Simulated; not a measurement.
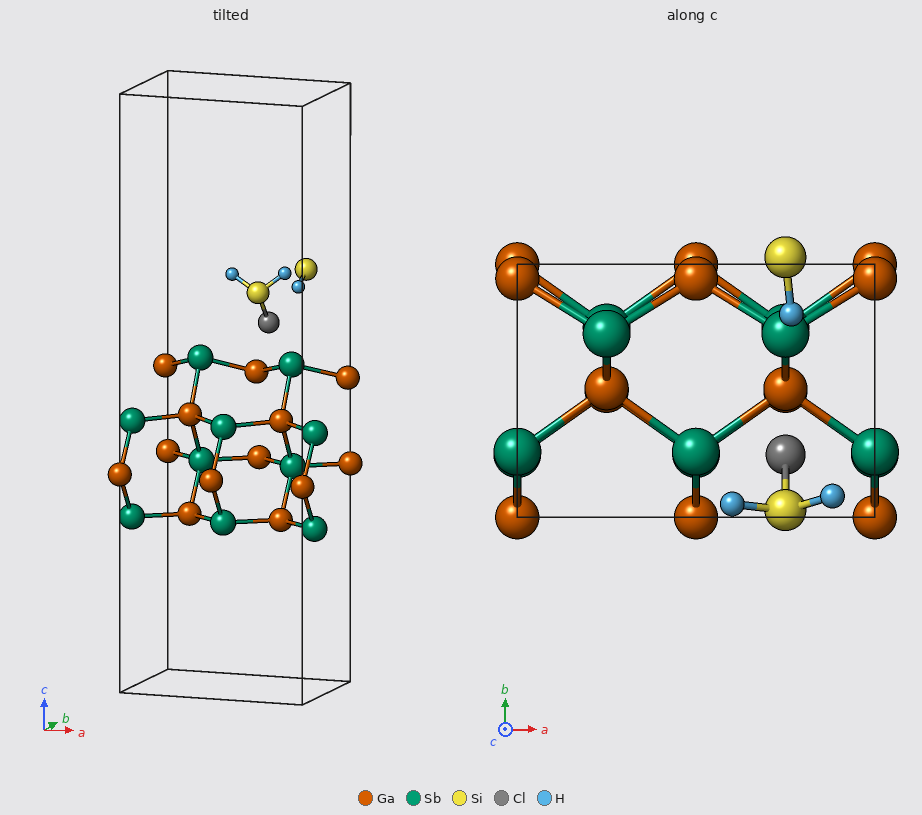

Shown here is a ball-and-stick view of the crystal, taken slightly off an axis and along the c axis. The simulation cell is drawn as a box. Cell: a = 8.668 Å, b = 6.129 Å, c = 27.085 Å, α = 90.00°, β = 90.00°, γ = 90.00°.

The solid is Ga8SiSb8H3Cl. Content of the cell: 8 Ga, 1 Si, 8 Sb, 3 H, 1 Cl (Z = 1). The neighbours of Si are three H and one Cl in a distorted tetrahedral arrangement (about 1.5 Å to H, 2.1 Å to Cl). The coordination shell of Cl holds one Si at about 2.1 Å. The H atoms are each bonded to one Si at about 1.5 Å.

It derives from a structure as deposited in the Crystallography Open Database, from which, or from its relaxed cell, a slab was cut and an adsorbate added. The atoms were relaxed in a fixed cell with the program, DFT PBE+D3(BJ), scalar-relativistic, plane waves, PAW, but for eight held in place.

Some atoms were held in place while the others relaxed, and force components of up to 1.2 eV/Å remain on the held ones.

Time and hardware: the PBE+D3(BJ) relaxation behind this (21 atoms in its input) took 22 min of wall time on 4 threads of AMD EPYC 7571, with a peak memory of 3.3 GiB. The host was shared, and the program was a development build.
